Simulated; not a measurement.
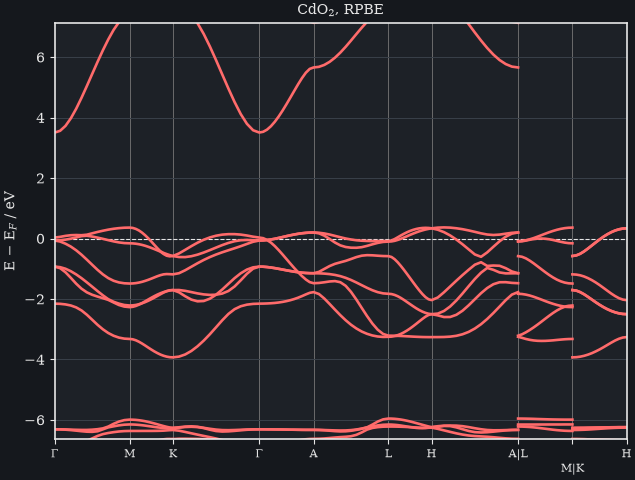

What does this figure show?

Band structure of CdI2-type CdO₂, space group P-3m1 (No. 164), 3 atoms in the cell (a = 3.476 Å, c = 4.148 Å (hexagonal axes)). RPBE, built-in PAW, no spin polarisation, no spin-orbit coupling, 9×9×7 k mesh, 420 eV cutoff, Fermi-Dirac smearing of 0.05 eV. Energies are counted from the Fermi level.

A metal: bands cross the Fermi level along this path. At M the nearest levels lie 0.16 eV below and 0.36 eV above the Fermi level.

The PAW data sets were made with another functional. The cell comes from a database of computed structures, and whether it is the stable form of this composition wasn't checked. Bands are joined in order of energy, so crossings between the computed points show as kinks or gaps.

The RPBE band structure behind this (3 atoms in its input) took 3.9 s of wall time on 2 threads of Arm Neoverse V1, with a peak memory of 0.34 GiB. The host was shared, so the time is rough. The program was a development build.
